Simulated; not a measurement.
**Elastic-constant calculation, with input and output: Al$_{3}$Cu$_{2}$ (part 2 of 2)**

Continued. System: Al$_{3}$Cu$_{2}$ (P-3m1, 5 atoms in the cell). Method: DFT LDA, scalar-relativistic, plane waves, PAW, no spin polarisation; cutoff 420 eV, 12×12×8 k-mesh, Fermi–Dirac smearing of 0.15 eV. The structure derives from a Materials Project entry. It belongs to a series of runs on one base structure; here: elastic constants, atoms clamped.

Log, continued
```
SCF iter   1: F=—  HF=-14651.074095 eV  |F-HF|=—  |Δ(HF+E_count)|=         —  Δρ=2.80e-4  dr2=3.90e-5  ethr=1.15e-7  ⟨swp⟩=2.1  Hψ=48174  notcnv=0  defer=3
preconditioner: auto → Kerker (q_TF=auto, 2.551 Å⁻¹)  [metal: Δε(μ)=0.001 eV  Ē_g=8.765 eV  σ=0.150 eV  W_gap=0.00  n_scr=22 (ndim 8)  ℏωp=24.6 eV  f_vac=0.000  D(μ)=1.23/eV (n_scr^D=2)]
SCF iter   2: F=—  HF=-14651.074096 eV  |F-HF|=—  |Δ(HF+E_count)|=   6.74e-7  Δρ=1.64e-4  dr2=1.60e-5  ethr=8.29e-8  ⟨swp⟩=1.0  Hψ=9884  notcnv=0  defer=3
SCF iter   3: F=—  HF=-14651.074084 eV  |F-HF|=—  |Δ(HF+E_count)|=   1.21e-5  Δρ=2.05e-5  dr2=3.51e-7  ethr=3.40e-8  ⟨swp⟩=2.4  Hψ=14072  notcnv=0  defer=3
SCF iter   4: F=—  HF=-14651.074084 eV  |F-HF|=—  |Δ(HF+E_count)|=   4.60e-7  Δρ=3.68e-6  dr2=6.21e-9  ethr=7.47e-10  ⟨swp⟩=2.0  Hψ=14802  notcnv=0  defer=3
SCF iter   5: F=—  HF=-14651.074084 eV  |F-HF|=—  |Δ(HF+E_count)|=  1.67e-10  Δρ=9.22e-7  dr2=5.51e-10  ethr=1.32e-11  ⟨swp⟩=2.4  Hψ=14941  notcnv=0  defer=3
SCF iter   6: F=—  HF=-14651.074084 eV  |F-HF|=—  |Δ(HF+E_count)|=  1.82e-11  Δρ=8.31e-7  dr2=2.79e-10  ethr=1.17e-12  ⟨swp⟩=2.0  Hψ=14574  notcnv=0  defer=3
SCF iter   7: F=—  HF=-14651.074084 eV  |F-HF|=—  |Δ(HF+E_count)|=  8.00e-11  Δρ=1.64e-7  dr2=1.29e-11  ethr=5.93e-13 (applied; sched 1.00e-12)  ⟨swp⟩=2.2  Hψ=15007  notcnv=0  defer=3
SCF iter   8: F=—  HF=-14651.074084 eV  |F-HF|=—  |Δ(HF+E_count)|=  1.82e-12  Δρ=2.70e-8  dr2=3.63e-13  ethr=2.74e-14 (applied; sched 1.00e-12)  ⟨swp⟩=2.2  Hψ=14032  notcnv=0  defer=36
SCF iter   9: F=-14651.074084 eV  HF=-14651.074084 eV  |F-HF|=0.00e0  |Δ(HF+E_count)|=  5.46e-12  Δρ=4.34e-9  dr2=1.45e-14  ethr=1.00e-12  ⟨swp⟩=4.0  Hψ=31214  notcnv=0
SCF 6 converged in 9 iterations: F = -14651.074084 eV  dr2 = 1.45e-14
iter 1 solved again at ethr=3.85e-10 eV; its pass at ethr=3.10e-3 eV (dr2=1.81e-7 eV) is discarded
SCF iter   1: F=—  HF=-14651.074078 eV  |F-HF|=—  |Δ(HF+E_count)|=         —  Δρ=9.05e-5  dr2=1.82e-7  ethr=3.85e-10  ⟨swp⟩=2.1  Hψ=47987  notcnv=0  defer=3
preconditioner: auto → Kerker (q_TF=auto, 2.551 Å⁻¹)  [metal: Δε(μ)=0.009 eV  Ē_g=8.765 eV  σ=0.150 eV  W_gap=0.02  n_scr=22 (ndim 8)  ℏωp=24.6 eV  f_vac=0.000  D(μ)=1.23/eV (n_scr^D=2)]
SCF iter   2: F=—  HF=-14651.074081 eV  |F-HF|=—  |Δ(HF+E_count)|=   2.77e-6  Δρ=4.60e-5  dr2=5.92e-8  ethr=3.85e-10  ⟨swp⟩=1.0  Hψ=9884  notcnv=0  defer=3
SCF iter   3: F=—  HF=-14651.074082 eV  |F-HF|=—  |Δ(HF+E_count)|=   9.55e-7  Δρ=2.72e-6  dr2=3.72e-9  ethr=1.26e-10  ⟨swp⟩=1.0  Hψ=9890  notcnv=0  defer=3
SCF iter   4: F=—  HF=-14651.074082 eV  |F-HF|=—  |Δ(HF+E_count)|=  8.37e-10  Δρ=1.74e-6  dr2=1.11e-9  ethr=7.92e-12  ⟨swp⟩=2.0  Hψ=14189  notcnv=0  defer=3
SCF iter   5: F=—  HF=-14651.074082 eV  |F-HF|=—  |Δ(HF+E_count)|=  3.46e-10  Δρ=7.03e-7  dr2=1.94e-10  ethr=2.36e-12  ⟨swp⟩=1.1  Hψ=10017  notcnv=0  defer=3
SCF iter   6: F=—  HF=-14651.074082 eV  |F-HF|=—  |Δ(HF+E_count)|=  4.00e-11  Δρ=1.44e-7  dr2=8.76e-12  ethr=4.12e-13 (applied; sched 1.00e-12)  ⟨swp⟩=2.5  Hψ=14331  notcnv=0  defer=5
SCF iter   7: F=—  HF=-14651.074082 eV  |F-HF|=—  |Δ(HF+E_count)|=  1.82e-12  Δρ=1.96e-8  dr2=4.13e-13  ethr=1.86e-14 (applied; sched 1.00e-12)  ⟨swp⟩=2.0  Hψ=14577  notcnv=0  defer=35
SCF iter   8: F=-14651.074082 eV  HF=-14651.074082 eV  |F-HF|=5.46e-12  |Δ(HF+E_count)|=  5.46e-12  Δρ=4.83e-9  dr2=4.04e-14  ethr=1.00e-12  ⟨swp⟩=4.0  Hψ=31440  notcnv=0
SCF 7 converged in 8 iterations: F = -14651.074082 eV  dr2 = 4.04e-14
SCF converged after 12 iterations
Free energy (F): -14651.074368 eV
Harris-Foulkes:  -14651.074368 eV  (|F-HF|=0.00e0)
Internal energy: -14650.982338 eV  (E = F + TS)
E sigma→0 (E₀):  -14651.028353 eV
Entropy (-TS):   -0.092030 eV (-18.406 meV/atom)
Fermi energy:    11.507334 eV
--- Per-component energies (eV) ---
  E_band       = -921.803916
  E_kinetic    = 675.196602
  E_local      = -11562.214694  (includes V_loc(G=0)·N_el)
  E_nonlocal   = 810.055601
  E_hartree    = 5189.853713
  E_xc         = -300.706460
  E_vxc        = -324.916814  (∫ρ·V_xc dr)
  E_paw        = -4507.429400  (= ΣΔE_a)
  E_vpaw       = -899.632429  (= ΣTr[D̂ρ^β])
  E_aug_tail   = 0.000361  (compensation charges beyond the density's cutoff)
  E_ewald      = -4956.804531
  E_core_change = 1.066470  (= ΣΔE_core)
  E_smearing   = -0.092030  (= −TS)
  E_closure    = 0.000000  (closes the sum)
  Σ components = -14651.074368   (vs F -14651.074368, Δ=0.00e0)
--- Forces (eV/Å), atoms counted from 1 ---
  atom   1  Al     0.00000000     0.00000000     0.00000000
  atom   2  Al    -0.00000000    -0.00000000     0.00004050
  atom   3  Al     0.00000000     0.00000000    -0.00004050
  atom   4  Cu    -0.00000000    -0.00000000     0.00000830
  atom   5  Cu     0.00000000     0.00000000    -0.00000830
  max |Σ_I F_I| component: 3.47e-18 eV/Å
--- Stress (GPa, compression-positive) ---
        0.000326      -0.000000       0.000000
       -0.000000       0.000326      -0.000000
        0.000000      -0.000000       0.002819
  P = ⅓ Tr σ = 0.0012 GPa (0.012 kbar)
--- Band table (eV; the first three rows and the last of 131) ---
  k-point 0: bands = ["-102.0914", "-102.0897", "-59.9030", "-59.8961", "-59.8921", "-59.8921", "-59.8841", "-59.8841", "0.0275", "4.9093", "5.4726", "5.9738", "5.9738", "6.3404", "6.3404", "6.8706", "6.8706", "7.2743", "7.2743", "7.7663", "7.7899", "11.2980", "11.2980", "12.8974", "12.8974", "14.0875", "14.4499", "16.9238", "16.9255", "16.9255", "17.3847"]
  k-point 1: bands = ["-102.0914", "-102.0897", "-59.9030", "-59.8961", "-59.8921", "-59.8921", "-59.8841", "-59.8841", "0.1179", "4.3615", "5.6643", "5.9605", "5.9605", "6.3323", "6.3323", "6.8923", "6.8923", "7.2410", "7.2740", "7.2740", "8.8507", "11.4007", "11.4007", "12.9469", "12.9469", "14.1093", "14.5029", "16.0827", "16.0827", "16.7182", "16.8819"]
  k-point 2: bands = ["-102.0914", "-102.0897", "-59.9030", "-59.8962", "-59.8921", "-59.8921", "-59.8841", "-59.8841", "0.3822", "3.4522", "5.8170", "5.9309", "5.9309", "6.3112", "6.3112", "6.9497", "6.9497", "7.0442", "7.2675", "7.2675", "10.3290", "11.7022", "11.7022", "13.0758", "13.0758", "14.1721", "14.6495", "15.0307", "15.0307", "15.9742", "15.9742"]
  k-point 130: bands = ["-102.0905", "-102.0905", "-59.9013", "-59.9013", "-59.8933", "-59.8864", "-59.8864", "-59.8831", "4.5394", "4.6701", "4.6701", "5.0825", "5.0825", "5.9026", "6.5600", "6.5600", "6.5770", "6.9565", "7.2430", "7.2430", "7.5662", "7.6228", "7.6228", "9.0553", "16.3042", "16.7398", "16.7398", "17.6226", "17.6226", "18.2913", "18.2913"]
--- Elastic constants: 3 strain directions × 2 members + reference (group order 12) ---
  dense FFT box of the reference and of every strained cell: 30×30×36
  strains applied: 11, 33, 23; error gains: componentwise 1.00 (the most a stress slope's error grows in a printed constant), spectral 1.41 (1 for all six strains in a standard setting)
  C = ∂σ_k/∂η_j (tension-positive GPa; Voigt order 11 22 33 23 13 12):
       225.783     75.859     54.932     21.730     -0.000      0.000
        75.859    225.783     54.932    -21.730      0.000     -0.000
        54.985     54.985    255.125      0.000      0.000     -0.000
        21.749    -21.749     -0.000     51.792     -0.000      0.000
        -0.000      0.000      0.000     -0.000     51.792     21.749
        -0.000      0.000     -0.000      0.000     21.730     74.962
  reference stress σ⁰ (GPa):     -0.000     -0.000     -0.003      0.000     -0.000      0.000
  C* (energy form; C + prestress term) asymmetry max|C*_kj − C*_jk| = 5.109e-2 GPa — a small one proves nothing (zero by symmetry where the batch's group is 432, −43m or m−3m); a large one is finite-difference/SCF noise where every solve meets its electron count
  moduli (Voigt/Reuss/Hill, GPa): K = 119.80/119.78/119.79   G = 70.44/59.18/64.81   E = 164.72   ν = 0.271
  mechanically stable: yes (min eigenvalue of sym C = 38.74 GPa)
  strain η (Voigt 11):  stress-route row diagonal C_11 = 225.78 GPa, energy-path curvature d²(F+E_count+ΔE)/dδ²/Ω₀ = 225.79 GPa
         δ    σ_11 (GPa)             F (eV)   n_scf  n_hpsi   n_pw
    -5.000e-3      -1.1585      -14651.0731054      11  212684   1390
     5.000e-3       1.0993      -14651.0731472       8  164673   1408
  strain η (Voigt 33):  stress-route row diagonal C_33 = 255.13 GPa, energy-path curvature d²(F+E_count+ΔE)/dδ²/Ω₀ = 255.07 GPa
         δ    σ_33 (GPa)             F (eV)   n_scf  n_hpsi   n_pw
    -5.000e-3      -1.3148      -14651.0729441      11   87119   1388
     5.000e-3       1.2365      -14651.0729980       8   67863   1408
  strain η (Voigt 23):  stress-route row diagonal C_44 = 51.79 GPa, energy-path curvature d²(F+E_count+ΔE)/dδ²/Ω₀ = 51.80 GPa
         δ    σ_23 (GPa)             F (eV)   n_scf  n_hpsi   n_pw
    -5.000e-3      -0.2572      -14651.0740841       9  182956   1396
     5.000e-3       0.2607      -14651.0740816       8  158567   1396
```

File elastic.tsv
```
# convention: tension-positive GPa; Voigt order 11 22 33 23 13 12; engineering shear strains; stresses and constants hold the Pulay correction, whose part of sigma0, of c and of each member's stress the lines and columns named pulay_correction_..._gpa give (of c_energy it is that of c and, on the columns of strains 1 to 3, that of sigma0; of a layer's constants it is that of c in the plane, times a tenth of its plane spacing in ang); where a line pulay_correction_withheld stands none holds it
# sigma0_gpa = -3.2627571133e-4 -3.2627571132e-4 -2.8191345622e-3 5.7902779576e-17 -4.6322223661e-17 1.5749556045e-15
# pulay_correction_sigma0_gpa = -8.2593735343e-2 -8.2593735343e-2 -8.4870109605e-2 -0.0000000000e0 -7.7750314372e-21 7.2378474470e-19
# c_energy_asymmetry_gpa = 5.1088217162e-2
# group_order = 12
# error_gain_componentwise = 1.0000000000e0	error_gain_spectral = 1.4142135624e0
# k_voigt_gpa = 1.1980472395e2	k_reuss_gpa = 1.1977797073e2	k_hill_gpa = 1.1979134734e2
# g_voigt_gpa = 7.0436937448e1	g_reuss_gpa = 5.9183794222e1	g_hill_gpa = 6.4810365835e1
# youngs_gpa = 1.6472432298e2	poisson = 2.7081772231e-1
# min_eigenvalue_gpa = 3.8743405316e1	stable = true
# k	c_k1_gpa	c_k2_gpa	c_k3_gpa	c_k4_gpa	c_k5_gpa	c_k6_gpa	c_energy_k1_gpa	c_energy_k2_gpa	c_energy_k3_gpa	c_energy_k4_gpa	c_energy_k5_gpa	c_energy_k6_gpa	pulay_correction_c_k1_gpa	pulay_correction_c_k2_gpa	pulay_correction_c_k3_gpa	pulay_correction_c_k4_gpa	pulay_correction_c_k5_gpa	pulay_correction_c_k6_gpa
1	2.2578254313e2	7.5858879097e1	5.4931757276e1	2.1729810797e1	-4.6372691872e-10	1.6774058183e-15	2.2578221685e2	7.5858552821e1	5.4931431000e1	2.1729810797e1	-4.6372691872e-10	1.6774058183e-15	1.8839906921e-1	1.3745526135e-1	1.1148265161e-1	6.7562252121e-3	-1.4418186992e-13	-1.2063906840e-18
2	7.5858879097e1	2.2578254313e2	5.4931757276e1	-2.1729810797e1	4.6372573449e-10	-4.2110137098e-15	7.5858552821e1	2.2578221685e2	5.4931431000e1	-2.1729810797e1	4.6372573449e-10	-4.2110137098e-15	1.3745526135e-1	1.8839906921e-1	1.1148265161e-1	-6.7562252121e-3	1.4418129168e-13	6.2474880072e-18
3	5.4985338352e1	5.4985338352e1	2.5512547983e2	0.0000000000e0	0.0000000000e0	-6.8382364689e-16	5.4982519217e1	5.4982519217e1	2.5512266070e2	0.0000000000e0	0.0000000000e0	-6.8382364689e-16	1.3076230353e-1	1.3076230353e-1	1.3942511803e-1	6.7762635780e-21	-4.5175090520e-21	4.3060571666e-18
4	2.1749448068e1	-2.1749448068e1	-1.0518145403e-30	5.1792329053e1	-4.5177457877e-16	4.6414366335e-10	2.1749448068e1	-2.1749448068e1	5.7902779576e-17	5.1792329053e1	-4.5177457877e-16	4.6414366335e-10	6.6063988313e-3	-6.6063988313e-3	1.6434602192e-32	-2.1383194581e-3	6.5426573118e-20	1.4098400733e-13
5	-4.6414690374e-10	4.6414554837e-10	3.1554436209e-30	-4.5177457877e-16	5.1792329053e1	2.1749448068e1	-4.6414695006e-10	4.6414550205e-10	-4.6322223661e-17	-4.5177457877e-16	5.1792329053e1	2.1749448068e1	-1.4098486994e-13	1.4098497303e-13	-4.9303806576e-32	2.9286500701e-20	-2.1383194581e-3	6.6063988313e-3
6	-1.8009342918e-15	6.0031143061e-16	-2.9605947365e-16	4.6372615858e-10	2.1729810797e1	7.4961832015e1	-2.2597868736e-16	2.1752670351e-15	1.2788961308e-15	4.6372615858e-10	2.1729810797e1	7.4961832015e1	-4.5851873534e-19	-3.7021014793e-18	-5.7824116526e-19	1.4418179174e-13	6.7562252121e-3	2.5471903926e-2
```

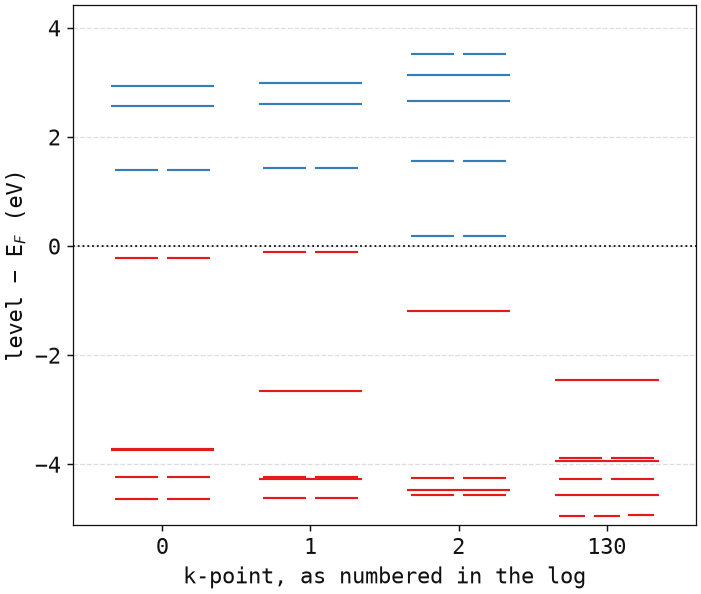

Kohn–Sham levels near the Fermi level (dotted) at the few k-points that the log prints; levels within 0.02 eV of each other stand side by side. The system is metallic on the full mesh.

The run was set up as follows.

The input
```yaml
crystal:
  lattice:
    - [4.0581149413, 0.0, 0.0]
    - [-2.0290574707, 3.5144306307, 0.0]
    - [0.0, 0.0, 4.935164324]
  atoms:
    - { symbol: Al, position: [0.0, 0.0, 0.0] }
    - { symbol: Al, position: [0.3333333333, 0.6666666667, 0.351082619] }
    - { symbol: Al, position: [0.6666666667, 0.3333333333, 0.648917381] }
    - { symbol: Cu, position: [0.3333333333, 0.6666666667, 0.8420196298] }
    - { symbol: Cu, position: [0.6666666667, 0.3333333333, 0.1579803702] }
basis:
  ecutwfc: 420
kpoints:
  mp_grid: { grid: [12, 12, 8] }
hamiltonian:
  xc: lda
scf:
  occupations: { method: fermi_dirac, width: 0.15 }
output:
  forces: true
  stress: true
  eigenvalues: true
elastic:
  mode: clamped_ion
  amplitude: 0.005
  stencil: two_point
```

Run as:
```bash
dft run input.yaml --threads 2 --pin off --max-ram 6144MiB --backend cpu --events-out ev --progress --plain --runs-dir out
```

Results in brief

| quantity | value |
| --- | --- |
| outcome | converged |
| space group (tolerance 0.01 Å) | P-3m1 (164) |
| electrons treated | 47 |
| free energy | −14651.0744 eV |
| Fermi energy | 11.507 eV |
| gap on the k-point mesh | none (metallic) |
| pressure | 0.00 GPa |
| bulk modulus (Hill) | 119.8 GPa |
| shear modulus (Hill) | 64.8 GPa |
| largest force (length of the vector) | under 0.001 eV/Å |
| elastic stability | stable |
| hardware | 2 threads of Oxide Virtual Turin-like (Zen 5), 32 GiB of memory available, shared host |
| wall time | 82 s (CPU time 2.6 min) |
| peak memory | 0.88 GiB |

Remarks

Results are sensitive to the k-point mesh.
